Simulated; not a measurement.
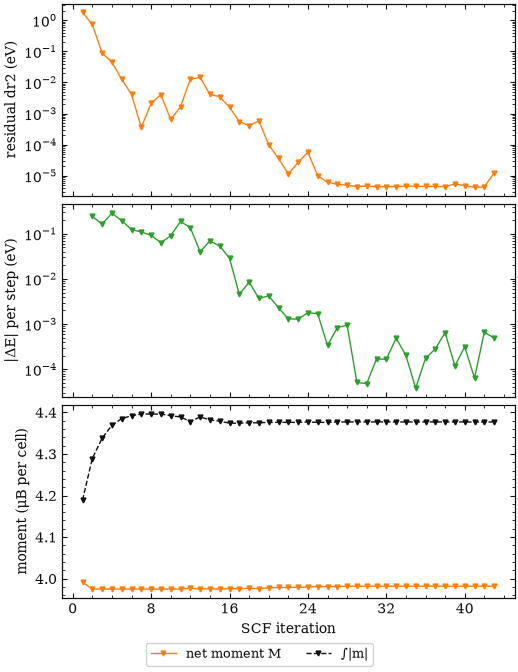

The plot shows the SCF iterations of a calculation: density residual dr2, step-to-step change of the Harris–Foulkes energy, magnetic moments. dr2 is the charge part; the magnetisation has a residual of its own.

Program: an electronic-structure code.

```
crystal:
  lattice:
    - [-2.5575, -5.115, -2.5575]
    - [-2.5575, 0.0, -2.5575]
    - [2.5575, 0.0, -2.5575]
  atoms:
    - { symbol: Pr, position: [0.0, 0.5, 0.5], spin: 2.0 }
    - { symbol: Pr, position: [0.5, 0.5, 0.0], spin: 2.0 }
    - { symbol: "N", position: [0.0, 0.0, 0.0] }
    - { symbol: "N", position: [0.5, 0.0, 0.5] }
  symmetry: { detect: false, time_reversal: true }
magnetization:
  spin_polarized: true
hamiltonian:
  xc: pbe
  pseudopotentials: { kind: paw }
  hubbard:
    sites:
      - { site: 0, l: f, u_eff: 5.4, starting_ns: [{ spin: up, occupation_matrix: s0up }, { spin: down, occupation_matrix: s0down }] }
      - { site: 1, l: f, u_eff: 5.4, starting_ns: [{ spin: up, occupation_matrix: s1up }, { spin: down, occupation_matrix: s1down }] }
    occupation_matrices:
      s0up:
        matrix:
          - [0.032824, -0.047599, -0.021254, 0.045166, -0.047842, -0.001655, 0.157152]
          - [-0.047599, 0.08464, 0.025572, -0.05984, 0.1167, 0.115302, -0.209907]
          - [-0.021254, 0.025572, 0.015529, -0.031149, 0.015067, -0.036892, -0.10781]
          - [0.045166, -0.05984, -0.031149, 0.064201, -0.048686, 0.038631, 0.222765]
          - [-0.047842, 0.1167, 0.015067, -0.048686, 0.21316, 0.344605, -0.17454]
          - [-0.001655, 0.115302, -0.036892, 0.038631, 0.344605, 0.816503, 0.122153]
          - [0.157152, -0.209907, -0.10781, 0.222765, -0.17454, 0.122153, 0.773146]
      s0down:
        matrix:
          - [1.0e-06, 0.0, 0.0, 0.0, 0.0, 0.0, 0.0]
          - [0.0, 1.0e-06, 0.0, 0.0, 0.0, 0.0, 0.0]
          - [0.0, 0.0, 1.0e-06, 0.0, 0.0, 0.0, 0.0]
          - [0.0, 0.0, 0.0, 1.0e-06, 0.0, 0.0, 0.0]
          - [0.0, 0.0, 0.0, 0.0, 1.0e-06, 0.0, 0.0]
          - [0.0, 0.0, 0.0, 0.0, 0.0, 1.0e-06, 0.0]
          - [0.0, 0.0, 0.0, 0.0, 0.0, 0.0, 1.0e-06]
      s1up:
        matrix:
          - [0.244035, 0.117368, -0.341326, 0.026919, 0.129596, -0.190266, -0.021924]
          - [0.117368, 0.281208, -0.14787, -0.230949, 0.114765, 0.05381, -0.311584]
          - [-0.341326, -0.14787, 0.478591, -0.055329, -0.177464, 0.276656, 0.008845]
          - [0.026919, -0.230949, -0.055329, 0.267631, -0.042604, -0.178679, 0.324252]
          - [0.129596, 0.114765, -0.177464, -0.042604, 0.081057, -0.06714, -0.081874]
          - [-0.190266, 0.05381, 0.276656, -0.178679, -0.06714, 0.242302, -0.177544]
          - [-0.021924, -0.311584, 0.008845, 0.324252, -0.081874, -0.177544, 0.405179]
      s1down:
        matrix:
          - [1.0e-06, 0.0, 0.0, 0.0, 0.0, 0.0, 0.0]
          - [0.0, 1.0e-06, 0.0, 0.0, 0.0, 0.0, 0.0]
          - [0.0, 0.0, 1.0e-06, 0.0, 0.0, 0.0, 0.0]
          - [0.0, 0.0, 0.0, 1.0e-06, 0.0, 0.0, 0.0]
          - [0.0, 0.0, 0.0, 0.0, 1.0e-06, 0.0, 0.0]
          - [0.0, 0.0, 0.0, 0.0, 0.0, 1.0e-06, 0.0]
          - [0.0, 0.0, 0.0, 0.0, 0.0, 0.0, 1.0e-06]
basis:
  ecutwfc: 420
kpoints:
  mp_grid: { grid: [5, 8, 6] }
scf:
  occupations: { method: gaussian, width: 0.03 }
  lower_state_search: "off"
  max_iter: 200
output:
  forces: true
  stress: true
```

Run as:
```bash
dft run input.yaml --threads 2 --pin off --max-ram 5120MiB --backend cpu --events-out ev --progress --plain --runs-dir out
```

### Did the calculation converge?

It did not finish: the time limit cut it off after 43 iterations. After 2 sharp jumps up on the way, the residual stalls around 5 × 10⁻⁶ from about step 26 on. After iteration 42 the program gave up density mixing and went on by direct minimisation of the free energy. The program keeps the magnetisation out of the quasi-Newton mixer until iteration 7 and then restarts the mixer with it.

### How do the moments develop?

The net moment stays at 4.0 μB per cell, though in an unconverged run this needn't be final.

The run behind this (4 atoms in its input) was stopped at its time limit after 2.4 min of wall time on 2 threads of Arm Neoverse V2, with a peak memory of 1.1 GiB. The host was shared, so the time is rough. The program was a development build.
